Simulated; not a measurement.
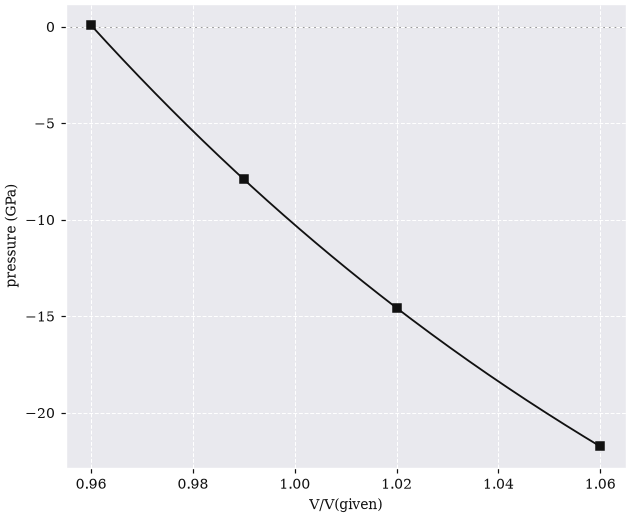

The plot gives the computed pressure against V/V(given) for TiRh₃, space group Pm-3m (No. 221).

The given structure:
```
CELL_PARAMETERS angstrom
3.82200 0.00000 0.00000
0.00000 3.82200 0.00000
0.00000 0.00000 3.82200
ATOMIC_POSITIONS crystal
Ti 0.00000 0.00000 0.00000
Rh 0.00000 0.50000 0.50000
Rh 0.50000 0.00000 0.50000
Rh 0.50000 0.50000 0.00000
```

Computed with an electronic-structure code: periodic Kohn-Sham DFT of a crystal at fixed atoms, scaled to the stated factor times the given cell; pressure positive in compression. Level: LDA.

- method: all-electron PAW
- relativity: scalar
- k mesh: 10×10×10
- occupations: Fermi–Dirac
- smearing width: 0.03 eV
- nucleus: Gaussian

V(given) is 13.96 Å³/atom.

From this curve and the settings, what does the calculation give for the largest field gradient Vzz at the same points?

The largest field gradient Vzz rises from −3.295 1e21 V/m² at V/V(given) 0.96 to −2.309 1e21 V/m² at 1.06.

```json
{"V/V(given)": "0.96", "largest field gradient Vzz (1e21 V/m²)": "-3.295"}
{"V/V(given)": "0.99", "largest field gradient Vzz (1e21 V/m²)": "-2.961"}
{"V/V(given)": "1.02", "largest field gradient Vzz (1e21 V/m²)": "-2.663"}
{"V/V(given)": "1.06", "largest field gradient Vzz (1e21 V/m²)": "-2.309"}
```

Keep in mind: field gradient without spin-orbit coupling on heavy atoms; no gap: field gradients move with the k mesh.

Timing: 4 timed runs behind this (inputs of 4 atoms) needed 30 to 33 s of wall time each, on one thread of Arm Neoverse V1. Launch command: `dft run input.yaml --threads 1 --pin off --max-ram 4096MiB --backend cpu --events-out ev --progress --plain --runs-dir out`. The hosts were shared, so the times are rough. The program was a development build.
